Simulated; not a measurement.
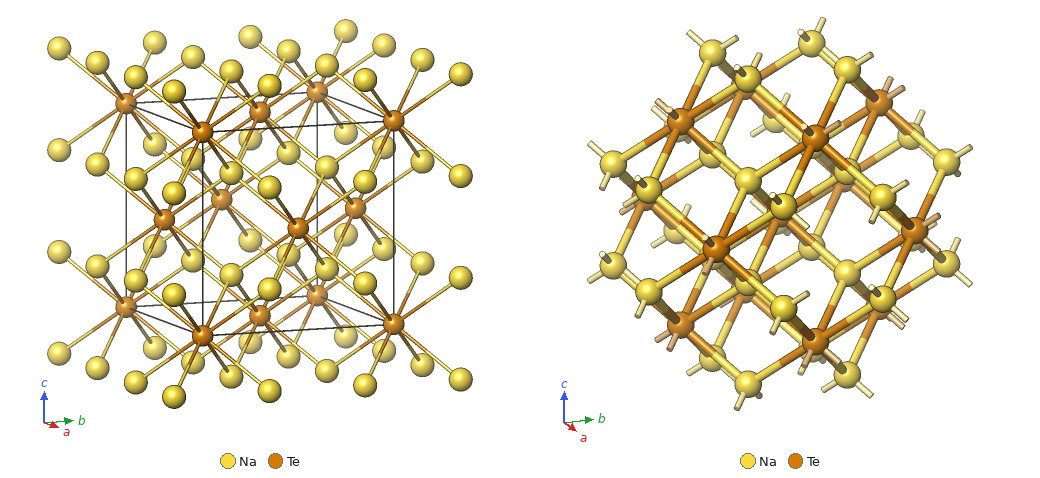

Left: the structure. Right: its underlying net. Nodes are coloured by element. Short stubs are edges that leave the cut-out.

The compound is Na₂Te (space group Fm-3m, No. 225), taken as a calculation's input that goes back to an entry of the Crystallography Open Database (an earlier step may have relaxed or displaced it).

Bonds are taken as Na–Te below 3.5 Å; no other contact counts. The graph is simplified in the usual way: terminal and isolated atoms are pruned, two-connected atoms become edges.

The result is a binodal (4,8)-connected, three-periodic net: Na is a 4-connected node; Te is an 8-connected node, in the ratio 2:1. It is the flu net, known from fluorite. It is a single net, without interpenetration.

| node | links | point symbol | coordination sequence |
| --- | --- | --- | --- |
| Na | 4 | 4⁶ | 4 22 24 82 |
| Te | 8 | 4¹²·6¹²·8⁴ | 8 12 48 42 |

Time and hardware: the run behind this (3 atoms in its input) needed 5.1 s on one NVIDIA H100 GPU, with 2 threads of AMD EPYC 7R13 (Zen 3). The host was shared with other jobs. The program was a development build.
